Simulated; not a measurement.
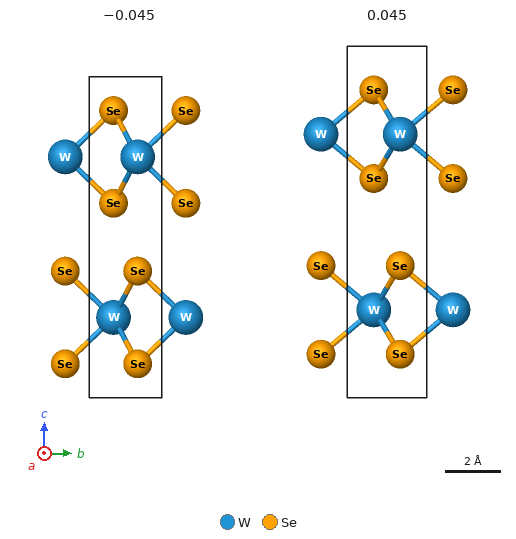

A crystal of WSe2 (set up in P-3m1), under equal strain along all axes (cell held, atoms relaxed), with energies (extrapolated to zero smearing) counted from the relaxed crystal, which is the row at zero. The picture shows the first and the last member. Style: ball-and-stick. Shown: the cell of the calculation, along the a axis.

Computed with an electronic-structure code: DFT PBEsol+D3(BJ), scalar-relativistic, plane waves, PAW. Set-up: plane-wave cutoff 420 eV; k-point mesh 12 × 12 × 4; occupations gaussian; smearing width 0.02 eV; no spin polarisation; atoms relaxed in a fixed cell; force threshold 0.008 eV/Å.

```csv
strain,energy (meV/atom),a (Å),c (Å),band gap (eV)
−0.045,104.29,3.085,11.858,0.25
−0.03,42.96,3.134,12.045,0.41
−0.015,?,?,?,?
0.0,0.00,3.231,12.417,0.67
0.015,9.11,3.279,12.603,0.77
0.03,33.91,3.328,12.790,0.86
0.045,71.82,3.376,12.976,0.80
```

One row is withheld. What does the calculation give there?

A parabola through three neighbouring rows (−0.045, −0.03, 0.0) gives, with Lagrange weights, (−0.3333)(104.29) + (1.0000)(42.96) + (0.3333)(0.00) = 8.20 meV/atom. The calculation gives 9.89 meV/atom (a = 3.182 Å, c = 12.231 Å). The estimate is 1.69 meV/atom too low. For the gap a parabola through the rows −0.045, −0.03, 0.0 gives 0.55 eV, and the calculation 0.55 eV (semilocal gaps, lower than measured ones as a rule). From the first member to the last: Se–Se 3.073 → 3.761 Å, W–W 3.085 → 3.376 Å, Se–W 2.471 → 2.545 Å.

The whole series:

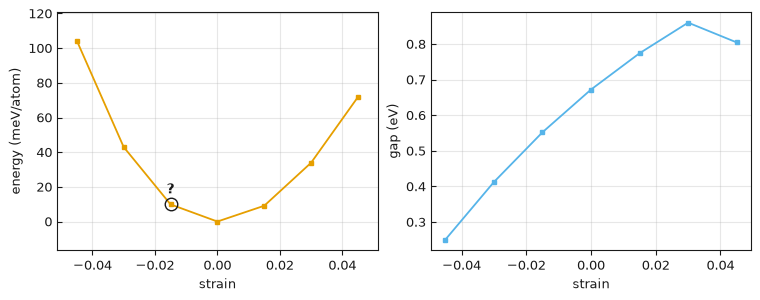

Whether another phase lies lower wasn't checked.

Wall time of the runs with 6 atoms in the input, where recorded: PBEsol+D3(BJ) single point, 6.7 s on one thread of AMD EPYC 9R45 (Zen 5); PBEsol+D3(BJ) relaxation (6 runs), 44 to 82 s each on one thread of Intel Xeon 6975P-C (Granite Rapids). Launch command: `dft run input.yaml --threads 1 --pin off --max-ram 2560MiB --backend cpu --events-out ev --progress --plain --runs-dir out`. Each time covers all that its run computed. The hosts were shared, and the program was a development build.
